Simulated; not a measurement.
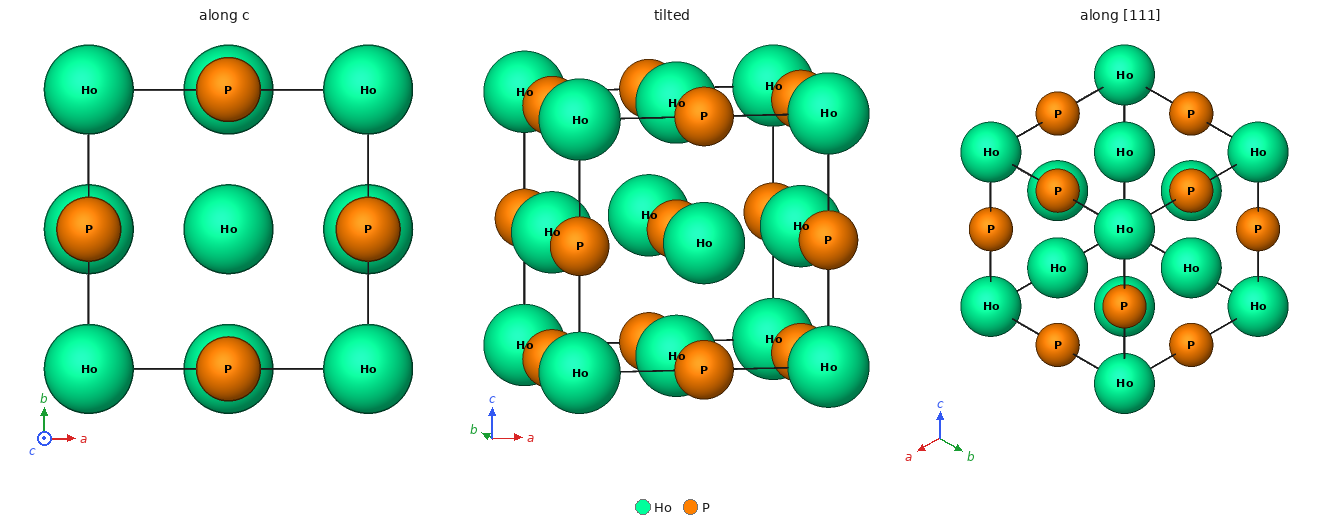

We look at a spheres-only model of the crystal along the c axis, slightly off an axis and along [111]. The conventional unit cell is outlined; an atom on or near a face, edge or corner is repeated at each equivalent position.

The box has a = 5.74 Å, b = 5.74 Å, c = 5.74 Å, α = 90.00°, β = 90.00°, γ = 90.00°.

Find the formula by counting the atoms in the cell.

HoP. The cell holds 4 Ho, 4 P, counting shared atoms by their share.

Lattice type?

Face-centred cubic.

Which of the 230 space groups is it?

Fm-3m (No. 225), with Ho on 4a and P on 4b.

What is the name of this structure type?

Rock salt (NaCl type).

Its origin is a structure as deposited in the Crystallography Open Database. The cell was then strained or its atoms displaced on purpose. An electronic-structure calculation with the program was run on it.

The run behind this (2 atoms in its input) took 1.8 min (wall time) on one thread (processor not recorded). The command was `dft run input.yaml --threads 1 --pin off --max-ram 3072MiB --backend cpu --events-out ev --progress --plain --runs-dir out`. The program was a development build.
